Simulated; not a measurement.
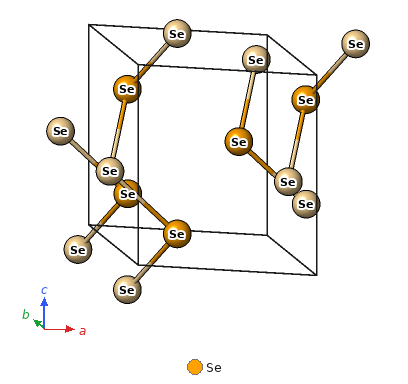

Structure drawing (ball-and-stick), viewed slightly off an axis. One conventional unit cell is framed, with atoms on its boundary repeated. Bonded atoms from the next cells complete the picture, in fainter colours.

Lattice: a = 4.52 Å, b = 4.52 Å, c = 5.05 Å, α = 90.00°, β = 90.00°, γ = 120.00°.

> What is the number of atoms per cell?

3 (selenium), counting shared atoms by their share.

> State the space group and its number.

P3_221 (No. 154), with Se on 3b.

> What are the neighbours of Se?

Two Se in a bent arrangement at about 2.4 Å.

> What is the topology of the bonding, in broad terms?

The bonds build Se chains along [001].

The structure comes from a structure as deposited in the Crystallography Open Database. The geometry is the end of a relaxation with DFT PBE, scalar-relativistic, plane waves, PAW.

The PBE cell relaxation behind this (3 atoms in its input) took 46 s of wall time on one thread (processor not recorded). The program was a development build.
